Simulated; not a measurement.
Start from this file.

```cif
data_structure
_symmetry_space_group_name_H-M 'P 1'
_symmetry_Int_Tables_number 1
_cell_length_a 4.2703
_cell_length_b 4.2703
_cell_length_c 4.2703
_cell_angle_alpha 90.000
_cell_angle_beta 90.000
_cell_angle_gamma 90.000
_cell_volume 77.87
loop_
_atom_site_label
_atom_site_type_symbol
_atom_site_fract_x
_atom_site_fract_y
_atom_site_fract_z
_atom_site_occupancy
Mg1 Mg 0.00000 0.00000 0.00000 1
O1 O 0.50000 0.00000 0.00000 1
Mg2 Mg 0.00000 0.50000 0.50000 1
O2 O 0.50000 0.50000 0.50000 1
Mg3 Mg 0.50000 0.00000 0.50000 1
O3 O 0.00000 0.00000 0.50000 1
Mg4 Mg 0.50000 0.50000 0.00000 1
O4 O 0.00000 0.50000 0.00000 1
```

Describe what this structure looks like.

The structure is one of MgO. The symmetry is that of Fm-3m (No. 225), on a face-centred cubic lattice. The prototype is rock salt (NaCl type). In the cell are 4 Mg, 4 O, which makes 4 formula units. The Mg atoms are each bonded to six O in an octahedral arrangement at 2.14 Å. The neighbours of O are six Mg in an octahedral arrangement at 2.14 Å. The bonds build a three-dimensional framework.

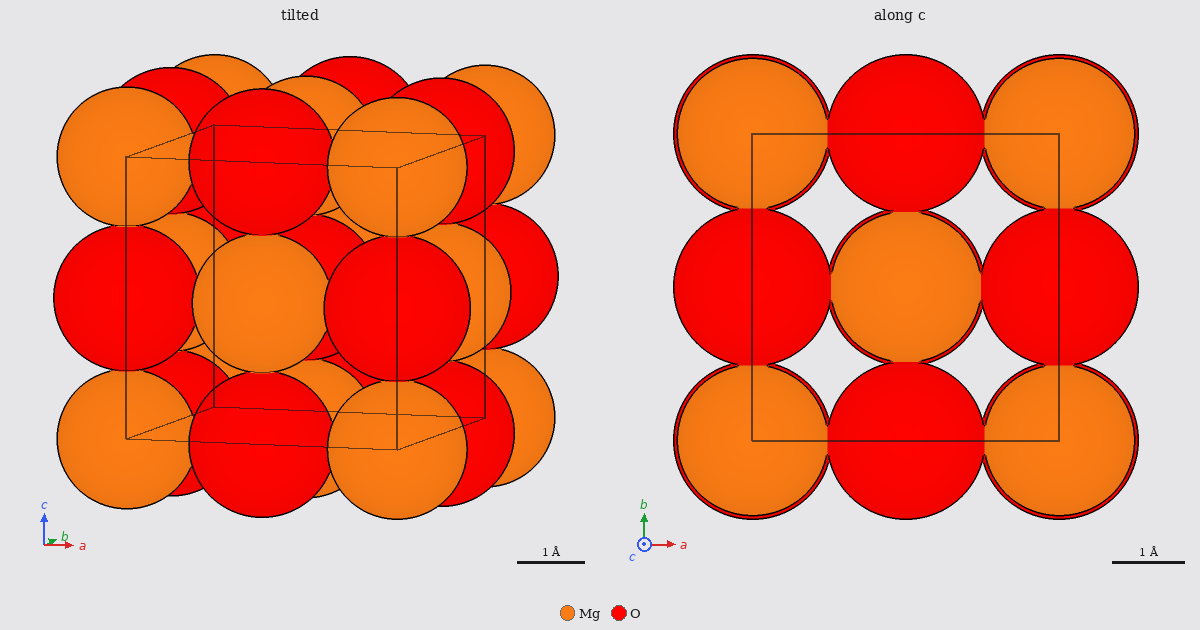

Space-filling representation of a periodic structure, projected slightly off an axis and along the c axis. The conventional unit cell is outlined; an atom on or near a face, edge or corner is repeated at each equivalent position. Colours: magnesium orange, oxygen red.

The initial geometry was a structure based on an entry of the Crystallography Open Database. Earlier steps of the study, as a rule a relaxation of our own, may have changed the cell and positions, so they can lie some per cent off the listed ones. It was run through an electronic-structure code as a DFT input.

At this level of theory the run's own cell isn't at rest (stretched, at -6 GPa), so its distances can differ from those at equilibrium, the more so the softer the solid.

Run time: a run of the PBE+D3(BJ) single point behind this (2 atoms in its input) took 0.74 s of wall time on 4 threads of Arm Neoverse V2, with a peak memory of 0.25 GiB. Launch command: `dft run input.yaml --threads 4 --pin off --max-ram 10240MiB --backend cpu --events-out ev --progress --plain --runs-dir out`. The host was shared, and the program was a development build.
